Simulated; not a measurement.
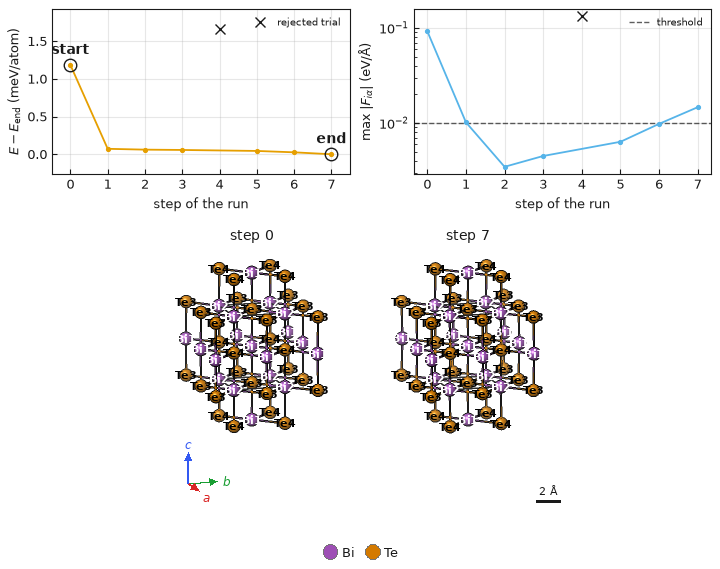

First and last geometry of a relaxation of crystalline BiTe (set up in P1), with the history of the run. The picture is a ball-and-stick view of the cell of the calculation, seen slightly off an axis.

Case: all atoms moved at random, sigma 0.02 Å for each component; relaxed back.

These are results of an electronic-structure code, DFT r2SCAN, scalar-relativistic, plane waves, PAW, not measurements. (plane-wave cutoff 500 eV; k-point mesh 8 × 8 × 6; occupations gaussian; smearing width 0.15 eV; no spin polarisation; atoms relaxed in a fixed cell; force threshold 0.01 eV/Å; at most 80 steps)

Did the run converge, and what did it change?

The run was cut off at its time limit before the relaxation converged, so the last structure is only a point on the way. Over 6 accepted moves (7 points after the start) the energy falls by 1.2 meV per atom. Largest force component: 0.092 eV/Å at the start, 0.015 eV/Å at the end. The line search rejected the trial step at point 4 of the run, counted from 0. The forces were under the threshold at step 2 (counted from 0), but the run went on from there. The atom that moves furthest is Te3 (0.042 Å roughly along [−1 −2 0]). Largest moves by element: Te 0.042 Å, Bi 0.039 Å. The cell stays as it was. Near-neighbour distances that change, for instance: Bi2–Te4 3.266 → 3.224 Å, Bi2–Te3 3.264 → 3.231 Å, Bi2–Te3 (another image) 3.202 → 3.236 Å, Bi1–Te4 3.259 → 3.235 Å. Within 0.06 Å the space group is Pm at the start and Cmcm at the end; at a tighter tolerance it can be lower.

```json
{"step": "0", "E − E(0), meV/atom": "0.00", "largest force component, eV/Å": "0.0922", "note": ""}
{"step": "1", "E − E(0), meV/atom": "-1.11", "largest force component, eV/Å": "0.0102", "note": ""}
{"step": "2", "E − E(0), meV/atom": "-1.12", "largest force component, eV/Å": "0.0035", "note": ""}
{"step": "3", "E − E(0), meV/atom": "-1.13", "largest force component, eV/Å": "0.0045", "note": ""}
{"step": "4", "E − E(0), meV/atom": "0.48", "largest force component, eV/Å": "0.1324", "note": "rejected"}
{"step": "5", "E − E(0), meV/atom": "-1.14", "largest force component, eV/Å": "0.0063", "note": ""}
{"step": "6", "E − E(0), meV/atom": "-1.16", "largest force component, eV/Å": "0.0098", "note": ""}
{"step": "7", "E − E(0), meV/atom": "-1.18", "largest force component, eV/Å": "0.0147", "note": ""}
```

Time and hardware: the r2SCAN relaxation behind this (4 atoms in its input) was stopped at its time limit after 14 min of wall time on 2 threads of Arm Neoverse V2, with a peak memory of 1.4 GiB. Launch command: `dft run input.yaml --threads 2 --pin off --max-ram 5120MiB --backend cpu --events-out ev --progress --plain --runs-dir out`. The host was shared, and the program was a development build.
